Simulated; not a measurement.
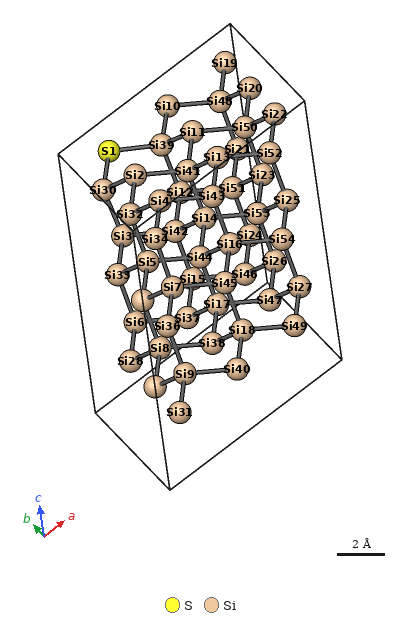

Fig. 1: The starting structure (ball-and-stick view of the cell of the calculation, seen slightly off an axis; atoms are numbered from 1 in the order of the input). Near neighbours in the crystal (not all of them lie inside the picture): S has 4 Si at 2.24 to 2.44 Å; Si has 4 Si at 2.29 to 2.47 Å; Si has 1 S at 2.24 to 2.44 Å and 3 Si at 2.29 to 2.47 Å.

# Geometry relaxation of Si$_{53}$S (part 1 of 3)

Si$_{53}$S (defect cell, 54 atoms in the cell), computed with DFT PBE, scalar-relativistic, plane waves, PAW, no spin polarisation.

The structure derives from an entry of the Crystallography Open Database. Figures and captions count atoms from 1; the log counts them from 0 in places.

The program's output:
```
Engine: dft, aarch64-unknown-linux-gnu
Pseudopotentials: kind: paw
Pseudopotential: S, paw, valence charge 6, recommended cutoff 420 eV (normal), S.paw
Pseudopotential: Si, paw, valence charge 4, recommended cutoff 420 eV (normal), Si.paw
Functional definition: PBE
  parameter kappa = 0.804
  parameter beta = 0.06672455060314922
  exchange = pbe_x(kappa = kappa, mu = beta*pi^2/3)
  correlation = pbe_c(beta = beta)
Crystal: 54 atoms, lattice volume = 1104.559 Å³
Basis set: ecut = 420 eV, 21595 PW (Γ), exchange–correlation on 160×160×160 points (8 copies of the dense FFT grid, shifted against one another)
Bands: 163, of which v1, the nominal top of the filled ones, is band 109 counted from 1 (108 counted from 0)
Symmetry: 1 space group operations
Space group: P1 (ITA 1), of the structure as read, at distance tolerance 1.0e-4 Å
k-points: 8
Non-local potential: S, projectors of the file, l = 0: 2, l = 1: 2, l = 2: 2
Non-local potential: Si, projectors of the file, l = 0: 2, l = 1: 2, l = 2: 2
PAW form: soft (Blöchl's): semilocal exchange-correlation on the pseudo side does not see the compensation charge
PAW one-centre angular grid: S, 110 points (default); XC on 64 Gauss nodes
PAW one-centre angular grid: Si, 110 points (default); XC on 64 Gauss nodes
Initial density: superposition of atomic densities (neutral atoms: chi_scale 0, normalization atom), corrected by the library's trained network
Initial wavefunctions: pseudopotential atomic-orbital guess
Functional: x = pbe(κ = 0.804, μ = 0.2195149727645171), c = pbe(β = 0.06672455060314922)
SCF iter   1: F=—  HF=-34597.867738 eV  |F-HF|=—  |Δ(HF+E_count)|=         —  Δρ=1.84e-3  dr2=9.83e-2  ethr=1.77e-3  ⟨swp⟩=6.0  Hψ=6012  notcnv=0  defer=208
preconditioner: auto → Kerker (q_TF=auto, 2.082 Å⁻¹)  [metal: Δε(μ)=0.009 eV  Ē_g=7.868 eV  σ=0.010 eV  W_gap=0.41  n_scr=168 (ndim 8)  ℏωp=16.5 eV  f_vac=0.000  D(μ)=45.98/eV (n_scr^D=386)]
SCF iter   2: F=—  HF=-34597.863078 eV  |F-HF|=—  |Δ(HF+E_count)|=   4.66e-3  Δρ=1.02e-3  dr2=3.69e-2  ethr=4.51e-5  ⟨swp⟩=2.4  Hψ=1564  notcnv=0  defer=366
SCF iter   3: F=—  HF=-34597.858656 eV  |F-HF|=—  |Δ(HF+E_count)|=   4.42e-3  Δρ=2.15e-4  dr2=2.94e-3  ethr=1.69e-5  ⟨swp⟩=3.1  Hψ=1504  notcnv=0  defer=381
SCF iter   4: F=—  HF=-34597.858747 eV  |F-HF|=—  |Δ(HF+E_count)|=   9.10e-5  Δρ=9.69e-5  dr2=4.24e-4  ethr=1.35e-6  ⟨swp⟩=2.9  Hψ=2043  notcnv=0  defer=381
SCF iter   5: F=—  HF=-34597.858739 eV  |F-HF|=—  |Δ(HF+E_count)|=   7.50e-6  Δρ=3.16e-5  dr2=4.11e-5  ethr=1.95e-7  ⟨swp⟩=2.0  Hψ=1844  notcnv=0  defer=381
SCF iter   6: F=-34597.858738 eV  HF=-34597.858740 eV  |F-HF|=1.97e-6  |Δ(HF+E_count)|=   1.05e-6  Δρ=1.16e-5  dr2=5.11e-6  ethr=7.17e-9  ⟨swp⟩=23.0  Hψ=13367  notcnv=0
SCF 1 converged in 6 iterations: F = -34597.858738 eV  dr2 = 5.11e-6
  Residual-converged pass: ⟨swp⟩=1.0  Hψ=1336  notcnv=0  max |occ|·‖R‖ = 7.0e-9 eV (tolerance 1.0e-8 eV)  dr2=5.11e-6  dr2_onsite=4.37e-8  max |Δocc| = 1.3e-9
  greatest PAW one-centre occupation: 0.876 electrons in one spin orbital (limit 2), on the S atom at site 0 (counted from 0), in its partial waves of l = 0
relax step   1: F+E_penalty+E_count = -34597.85873847 eV  Δ(F+E_penalty+E_count) = +0.000e0 eV  max|allowed force component| = 1.767e0 eV/Å  Δτ_max = 0.0000 Å  (6 SCF iters, dr2 threshold 1.56e-5 eV, accepted)
Initial density: handed on by an earlier stage of this run
Initial wavefunctions: those handed on with the density
iter 1 solved again at ethr=3.54e-5 eV; its pass at ethr=3.10e-3 eV (dr2=7.72e-2 eV) is discarded
SCF iter   1: F=—  HF=-34598.281641 eV  |F-HF|=—  |Δ(HF+E_count)|=         —  Δρ=2.34e-3  dr2=7.77e-2  ethr=3.54e-5  ⟨swp⟩=2.0  Hψ=4156  notcnv=0  defer=383
preconditioner: auto → Resta (q_TF=auto, 2.082 Å⁻¹)  ε∞=5.4  [insulator: Δε(μ)=0.064 eV  Ē_g=7.875 eV  σ=0.010 eV  W_gap=1.00  n_scr=168 (ndim 8)  ℏωp=16.5 eV  f_vac=0.000  D(μ)=0.00/eV (n_scr^D=0)  ε∞_Penn≈5.4]
SCF iter   2: F=—  HF=-34598.268544 eV  |F-HF|=—  |Δ(HF+E_count)|=   1.31e-2  Δρ=1.27e-3  dr2=1.75e-2  ethr=3.54e-5  ⟨swp⟩=2.6  Hψ=1478  notcnv=0  defer=383
SCF iter   3: F=—  HF=-34598.266047 eV  |F-HF|=—  |Δ(HF+E_count)|=   2.50e-3  Δρ=2.12e-4  dr2=1.10e-3  ethr=8.03e-6  ⟨swp⟩=3.1  Hψ=2056  notcnv=0  defer=383
SCF iter   4: F=-34598.265995 eV  HF=-34598.266000 eV  |F-HF|=4.93e-6  |Δ(HF+E_count)|=   4.72e-5  Δρ=6.88e-5  dr2=8.36e-5  ethr=4.59e-8  ⟨swp⟩=20.0  Hψ=14052  notcnv=0
SCF 2 converged in 4 iterations: F = -34598.265995 eV  dr2 = 8.36e-5
  greatest PAW one-centre occupation: 0.878 electrons in one spin orbital (limit 2), on the S atom at site 0 (counted from 0), in its partial waves of l = 0
relax step   2: F+E_penalty+E_count = -34598.26599536 eV  Δ(F+E_penalty+E_count) = -4.073e-1 eV  max|allowed force component| = 5.559e-1 eV/Å  Δτ_max = 0.1357 Å  (4 SCF iters, dr2 threshold 1.00e-4 eV, accepted)
SCF iter   1: F=—  HF=-34598.342689 eV  |F-HF|=—  |Δ(HF+E_count)|=         —  Δρ=1.67e-3  dr2=3.47e-2  ethr=1.72e-4  ⟨swp⟩=4.0  Hψ=2570  notcnv=0  defer=383
preconditioner: auto → Resta (q_TF=auto, 2.082 Å⁻¹)  ε∞=5.4  [insulator: Δε(μ)=0.104 eV  Ē_g=7.866 eV  σ=0.010 eV  W_gap=1.00  n_scr=168 (ndim 8)  ℏωp=16.5 eV  f_vac=0.000  D(μ)=0.00/eV (n_scr^D=0)  ε∞_Penn≈5.4]
SCF iter   2: F=—  HF=-34598.338210 eV  |F-HF|=—  |Δ(HF+E_count)|=   4.48e-3  Δρ=9.40e-4  dr2=8.01e-3  ethr=1.59e-5  ⟨swp⟩=2.2  Hψ=1793  notcnv=0  defer=383
SCF iter   3: F=—  HF=-34598.338061 eV  |F-HF|=—  |Δ(HF+E_count)|=   1.49e-4  Δρ=1.47e-4  dr2=5.48e-4  ethr=3.68e-6  ⟨swp⟩=2.0  Hψ=1828  notcnv=0  defer=383
SCF iter   4: F=—  HF=-34598.338049 eV  |F-HF|=—  |Δ(HF+E_count)|=   1.17e-5  Δρ=4.56e-5  dr2=3.21e-5  ethr=2.51e-7  ⟨swp⟩=2.0  Hψ=1793  notcnv=0  defer=383
SCF iter   5: F=-34598.338061 eV  HF=-34598.338060 eV  |F-HF|=2.77e-7  |Δ(HF+E_count)|=   1.13e-5  Δρ=1.27e-5  dr2=3.87e-6  ethr=8.86e-9  ⟨swp⟩=19.9  Hψ=13904  notcnv=0
SCF 3 converged in 5 iterations: F = -34598.338061 eV  dr2 = 3.87e-6
  greatest PAW one-centre occupation: 0.879 electrons in one spin orbital (limit 2), on the S atom at site 0 (counted from 0), in its partial waves of l = 0
relax step   3: F+E_penalty+E_count = -34598.33806062 eV  Δ(F+E_penalty+E_count) = -7.207e-2 eV  max|allowed force component| = 2.946e-2 eV/Å  Δτ_max = 0.0837 Å  (5 SCF iters, dr2 threshold 1.93e-5 eV, accepted)
SCF iter   1: F=—  HF=-34598.338734 eV  |F-HF|=—  |Δ(HF+E_count)|=         —  Δρ=2.60e-4  dr2=8.45e-4  ethr=3.84e-6  ⟨swp⟩=3.0  Hψ=2549  notcnv=0  defer=383
preconditioner: auto → Resta (q_TF=auto, 2.082 Å⁻¹)  ε∞=5.4  [insulator: Δε(μ)=0.099 eV  Ē_g=7.862 eV  σ=0.010 eV  W_gap=1.00  n_scr=168 (ndim 8)  ℏωp=16.5 eV  f_vac=0.000  D(μ)=0.00/eV (n_scr^D=0)  ε∞_Penn≈5.4]
SCF iter   2: F=—  HF=-34598.338608 eV  |F-HF|=—  |Δ(HF+E_count)|=   1.26e-4  Δρ=1.47e-4  dr2=2.18e-4  ethr=3.88e-7  ⟨swp⟩=1.9  Hψ=1759  notcnv=0  defer=383
SCF iter   3: F=—  HF=-34598.338552 eV  |F-HF|=—  |Δ(HF+E_count)|=   5.52e-5  Δρ=2.41e-5  dr2=1.74e-5  ethr=1.00e-7  ⟨swp⟩=2.0  Hψ=1792  notcnv=0  defer=383
SCF iter   4: F=—  HF=-34598.339006 eV  |F-HF|=—  |Δ(HF+E_count)|=   4.54e-4  Δρ=6.60e-6  dr2=5.72e-7  ethr=8.00e-9  ⟨swp⟩=2.0  Hψ=1793  notcnv=0  defer=383
SCF iter   5: F=-34598.339006 eV  HF=-34598.339006 eV  |F-HF|=1.68e-8  |Δ(HF+E_count)|=   2.30e-7  Δρ=1.94e-6  dr2=7.53e-8  ethr=4.59e-11  ⟨swp⟩=15.9  Hψ=10352  notcnv=0
SCF 4 converged in 5 iterations: F = -34598.339006 eV  dr2 = 7.53e-8
relax step   4: F+E_penalty+E_count = -34598.33900648 eV  Δ(F+E_penalty+E_count) = -9.459e-4 eV  max|allowed force component| = 8.707e-3 eV/Å  Δτ_max = 0.0091 Å  (5 SCF iters, accepted)
```

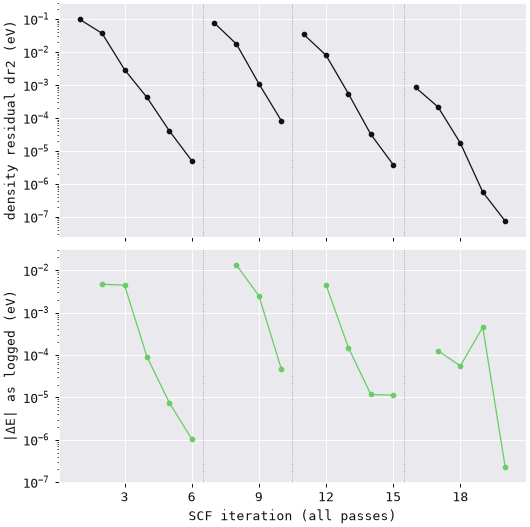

Fig. 2: Convergence of the self-consistent field: density residual dr2 and size of the energy change against the SCF iteration. The dotted lines part the SCF passes of the relaxation: geometry steps, rejected trials and re-solves on a re-selected basis. The passes take 6, 4, 5 and 5 iterations.

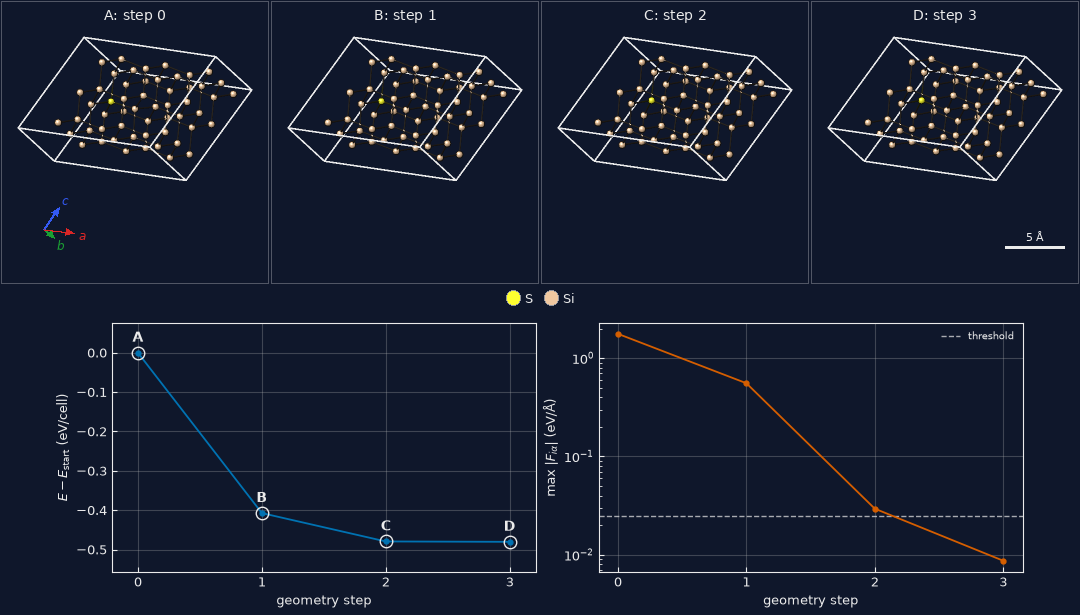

Fig. 3: Frames of the relaxation (ball-and-stick view of the cell of the calculation (origin shifted), seen at an oblique angle) above the curves, on which the letters mark them (the first geometry is step 0 here and step 1 in the log).

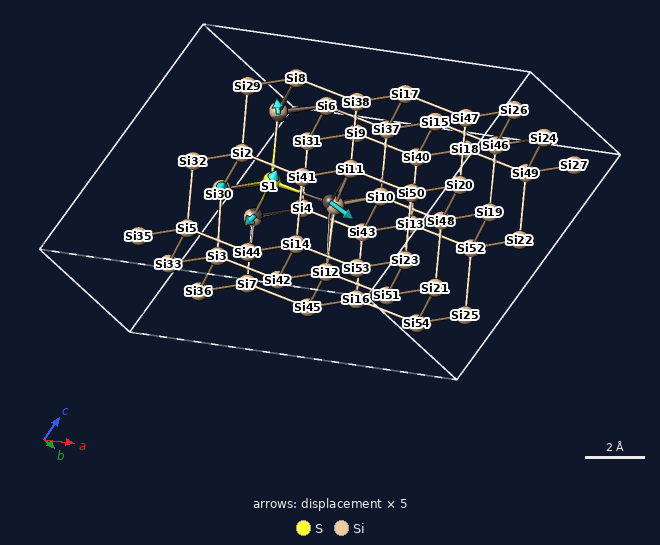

Fig. 4: Start (faint) and end (solid) with the displacements as teal arrows, magnified 5 times (ball-and-stick view of the cell of the calculation (origin shifted), seen at an oblique angle). After 3 geometry steps the energy has fallen by 0.480 eV per cell of the calculation. Largest force component: 1.8 eV/Å at the start, 0.0087 eV/Å at the end. The largest move is that of Si39, 0.21 Å. By element the largest moves are Si 0.21 Å, S 0.14 Å. The cell doesn't change. Among the contacts that change: S1–Si34 2.243 → 2.464 Å, S1–Si39 2.331 → 2.463 Å, Si2–Si30 2.470 → 2.350 Å, Si10–Si39 2.464 → 2.350 Å. Among the angles that change: S1–Si39–Si11 118.1° → 107.1°, Si10–Si39–Si12 104.3° → 111.8°, Si39–Si11–Si50 112.4° → 106.6°. (Atoms are counted from 1 in the order of the input.)

```
SCF converged after 5 iterations
Free energy (F): -34598.339006 eV
Harris-Foulkes:  -34598.339006 eV  (|F-HF|=1.68e-8)
Internal energy: -34598.339006 eV  (E = F + TS)
E sigma→0 (E₀):  -34598.339006 eV
Fermi energy:    6.636150 eV
--- Per-component energies (eV) ---
  E_band       = 206.843569
  E_kinetic    = 2229.408829
  E_local      = -1631.567749  (includes V_loc(G=0)·N_el)
  E_nonlocal   = 1399.068873
  E_hartree    = 449.816797
  E_xc         = -3014.229388
  E_vxc        = -2554.608850  (∫ρ·V_xc dr)
  E_paw        = -27776.350397  (= ΣΔE_a)
  E_vpaw       = -135.092114  (= ΣTr[D̂ρ^β])
  E_aug_tail   = 0.000337  (compensation charges beyond the density's cutoff)
  E_ewald      = -6254.486308
  E_smearing   = -0.000000  (= −TS)
  E_closure    = -0.000000  (closes the sum)
  Σ components = -34598.339006   (vs F -34598.339006, Δ=0.00e0)
--- Forces (eV/Å), atoms counted from 1 ---
  atom   1  S     -0.00032370    -0.00186732    -0.00211444
  atom   2  Si    -0.00428454    -0.00360638     0.00380811
  atom   3  Si     0.00483095     0.00410126     0.00433621
  atom   4  Si    -0.00502509     0.00377603    -0.00275406
  atom   5  Si    -0.00069903     0.00196322     0.00150856
  atom   6  Si    -0.00408594     0.00384565    -0.00352086
  atom   7  Si     0.00325705     0.00390185     0.00369951
  atom   8  Si    -0.00375581    -0.00389234     0.00289508
  atom   9  Si    -0.00094997     0.00017610     0.00007275
  atom  10  Si    -0.00425127     0.00404561    -0.00538488
  atom  11  Si    -0.00468747    -0.00499650     0.00545140
  atom  12  Si     0.00425538     0.00433138     0.00494554
  atom  13  Si    -0.00153118     0.00026386    -0.00020050
  atom  14  Si    -0.00017200     0.00042801     0.00204891
  atom  15  Si    -0.00036878     0.00084445    -0.00041127
  atom  16  Si     0.00050131     0.00152354     0.00034674
  atom  17  Si    -0.00272082     0.00014287     0.00002180
  atom  18  Si     0.00013987    -0.00018230     0.00097028
  atom  19  Si     0.00464312    -0.00345615    -0.00624733
  atom  20  Si    -0.00051358    -0.00056192    -0.00092508
  atom  21  Si     0.00077100     0.00083961    -0.00006019
  atom  22  Si     0.00265590    -0.00542918    -0.00254029
  atom  23  Si     0.00093597    -0.00039621     0.00140714
  atom  24  Si     0.00446977    -0.00309548    -0.00346624
  atom  25  Si     0.00139443     0.00019590    -0.00053687
  atom  26  Si    -0.00016304    -0.00223133    -0.00018492
  atom  27  Si     0.00077040    -0.00070521    -0.00198672
  atom  28  Si    -0.00361803    -0.00570018    -0.00429865
  atom  29  Si     0.00155910     0.00175917    -0.00032194
  atom  30  Si     0.00354093    -0.00410889     0.00533208
  atom  31  Si     0.00098789     0.00002209     0.00167923
  atom  32  Si     0.00791421    -0.00082099    -0.00064609
  atom  33  Si    -0.00015589    -0.00767964    -0.00097903
  atom  34  Si     0.00590621     0.00767284    -0.00338522
  atom  35  Si    -0.00083757    -0.00067081    -0.00692084
  atom  36  Si    -0.00284088    -0.00050357    -0.00076339
  atom  37  Si     0.00238709     0.00014541     0.00055695
  atom  38  Si     0.00116367     0.00036518    -0.00128292
  atom  39  Si    -0.00264894     0.00870717     0.00517151
  atom  40  Si     0.00025714    -0.00105870    -0.00018435
  atom  41  Si     0.00194534    -0.00007861    -0.00166407
  atom  42  Si    -0.00048313    -0.00032893    -0.00229434
  atom  43  Si     0.00106614    -0.00274520     0.00043946
  atom  44  Si     0.00070632    -0.00181794    -0.00113448
  atom  45  Si    -0.00036572    -0.00326828    -0.00135002
  atom  46  Si    -0.00062377     0.00104717     0.00098286
  atom  47  Si     0.00055147     0.00180508     0.00124044
  atom  48  Si    -0.00009463    -0.00092104     0.00850881
  atom  49  Si    -0.00048444     0.00065917     0.00229369
  atom  50  Si     0.00053815     0.00763472    -0.00187637
  atom  51  Si    -0.00762645    -0.00134294    -0.00111900
  atom  52  Si    -0.00241961     0.00053750     0.00111697
  atom  53  Si    -0.00018674     0.00143352    -0.00104862
  atom  54  Si    -0.00124031    -0.00070486     0.00076996
  max |Σ_I F_I| component: 9.53e-6 eV/Å
--- Band table (eV; the first three rows and the last of 8) ---
```

Cost: a run of the PBE relaxation behind this (54 atoms in its input) took 84 s of wall time on 4 threads of Intel Xeon Platinum 8488C (Sapphire Rapids), with a peak memory of 4.7 GiB. Command: `dft run input.yaml --threads 4 --pin off --max-ram 10240MiB --backend cpu --events-out ev --progress --plain --runs-dir out`. The host was shared with other jobs. The program was a development build.
